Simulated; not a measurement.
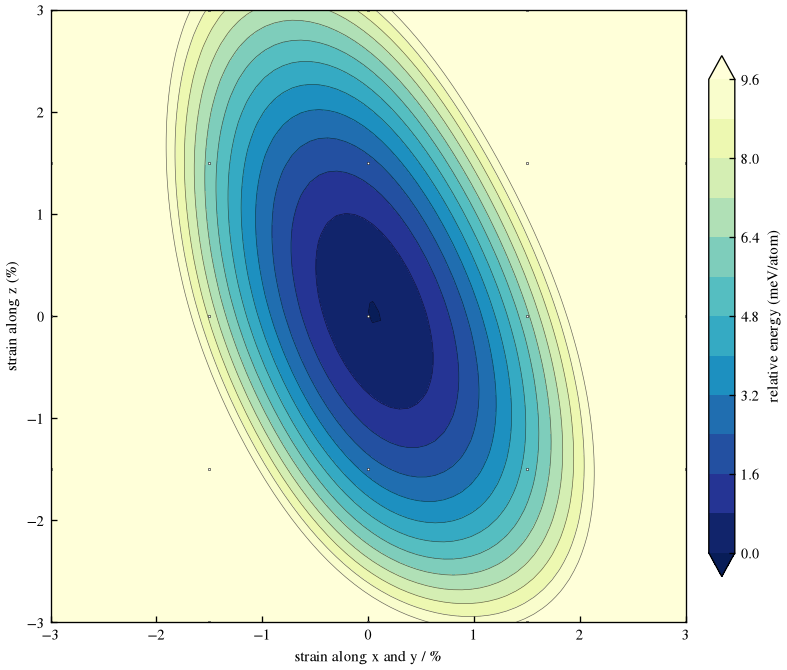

AlN (Fm-3m, No. 225; 2 atoms in the cell). The cell is strained homogeneously, by one strain along x and y and another along z, with fractional coordinates fixed (x, y and z along the cube axes). Coordinates scanned: (1) strain along x and y; (2) strain along z. Grid: 5 × 5 points. All energies are given in meV/atom relative to the lowest grid point. The reference cell is the one listed in the database, not relaxed at this level. The calculation used an electronic-structure code, DFT PBE, scalar-relativistic, plane waves, PAW. Settings: cutoff 420 eV, k-mesh 10×10×10, gaussian smearing 0.05 eV, no spin polarisation.

In the figure: filled contours, dots at the grid points, one colour for all values above the top of the scale. Between grid points the surface is interpolated.

Estimate the clamped-ion elastic constants that this map fixes.

Answer. With the cell volume of 16.8 Å³, the curvatures of the interpolated surface at its minimum give C₁₁ + C₂₂ + 2C₁₂ ≈ 1200 GPa, C₃₃ ≈ 420 GPa and C₁₃ + C₂₃ ≈ 330 GPa (clamped ions, Cartesian axes of the cell). A stretch of 1 % along z with free sides (kept equal in x and y) would change the in-plane lengths by about −0.28 %.
